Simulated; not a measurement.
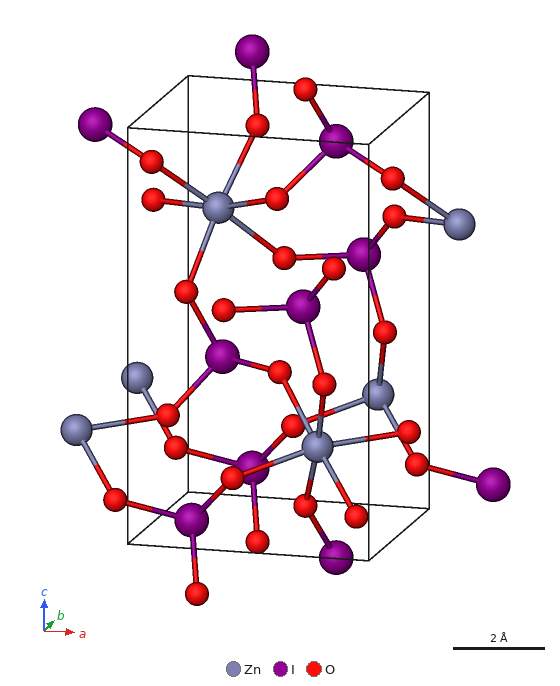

Ball-and-stick model, viewed slightly off an axis. Thin lines show the conventional unit cell, with boundary atoms drawn in all their periodic places. Periodic images bonded to atoms of the box are shown as well.

ZnI₂O₆, space group P2_1 (No. 4), a = 5.494 Å, b = 5.173 Å, c = 9.419 Å, α = 90.00°, β = 90.46°, γ = 90.00°. The starting point was a structure listed in the Materials Project. Earlier steps of the study may have refined or changed the cell and positions. The program was used for an electronic-structure calculation on it.

This one geometry was computed with an electronic-structure code (DFT, plane waves, PAW) at five levels of theory: PBE with spin-orbit coupling, PBE0, r2SCAN, HSE06 and PBE. It was relaxed beforehand with r2SCAN.

Q: Which level gives the highest pressure at this volume, and what does that say about its equilibrium volume?

A: Highest: PBE with spin-orbit coupling (5.4 GPa) and PBE (5.3 GPa), which points to the largest equilibrium volume. Lowest, with the smallest volume: PBE0 (-1.3 GPa) and HSE06 (-1.2 GPa). Levels within 0.5 GPa of each other can't be told apart.

Q: How does the band gap change with the level of theory?

A: PBE with spin-orbit coupling: a gap of 3.26 eV, indirect, though the smallest direct gap is only 6 meV larger; PBE: a gap of 3.32 eV, indirect; r2SCAN: a gap of 3.71 eV, indirect; HSE06: a gap of 4.74 eV, indirect; PBE0: a gap of 5.49 eV, indirect.

Q: Collect the results in a table.

A:
| level | cutoff (eV) | k-mesh of the run's cell | gap (eV) | pressure (GPa) |
| --- | --- | --- | --- | --- |
| PBE with spin-orbit coupling | 420 | 6×6×4 | 3.26 | 5.4 |
| PBE0 | 420 | 4×4×2 | 5.49 | -1.3 |
| r2SCAN | 500 | 6×6×4 | 3.71 | 0.0 |
| HSE06 | 420 | 4×4×2 | 4.74 | -1.2 |
| PBE | 420 | 6×6×4 | 3.32 | 5.3 |

Gaps are taken on the k-mesh, the band path or extra points of each run.

Time and hardware: 5 timed runs behind this (inputs of 18 atoms) needed 20 s to 3.2 min of wall time each (median 35 s), on one NVIDIA H100 GPU, with 4 threads of AMD EPYC 7R13 (Zen 3). Of these: r2SCAN single point, 20 s; PBE band structure, 35 s; PBE0 single point, 2.5 min; HSE06 single point, 3.2 min. Each time covers all that its run computed. The hosts were shared with other jobs. The program was a development build.
